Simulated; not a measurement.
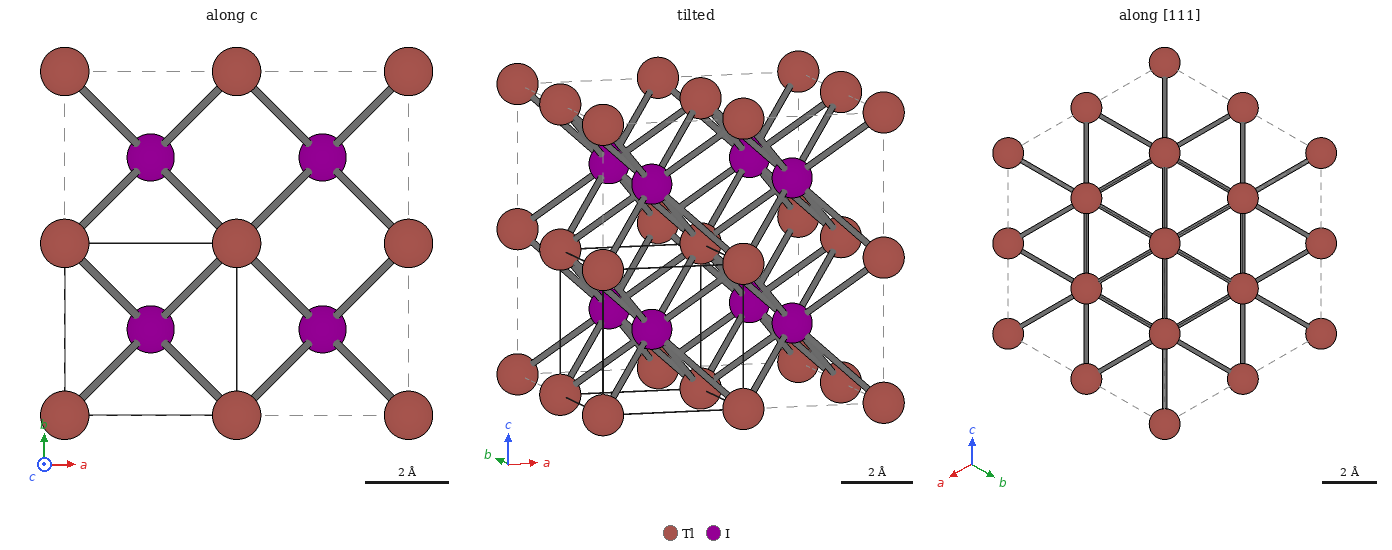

The image is a ball-and-stick drawing of a crystal, viewed along the c axis, slightly off an axis and along [111]. 2×2×2 cells are drawn; the solid outline is the conventional unit cell. Cell: a = 4.156 Å, b = 4.156 Å, c = 4.156 Å, α = 90.00°, β = 90.00°, γ = 90.00°.

What is this?

It has the composition TlI. The atoms follow space group Pm-3m (No. 221); the Bravais lattice is primitive cubic. Structure type: caesium chloride (CsCl, B2) type. It has 2 atoms to the cell (1 Tl, 1 I). Tl is coordinated by eight I in a cubic arrangement at about 3.6 Å. Each I atom has eight Tl in a cubic arrangement at about 3.6 Å around it. The bonds build a three-dimensional framework.

The cell started as a structure as deposited in the Crystallography Open Database. The cell was then strained or its atoms displaced on purpose. It went into a calculation with the program.

Run time: the run behind this (2 atoms in its input) took 4.2 s (wall time) on one thread (processor not recorded). The program was a development build.
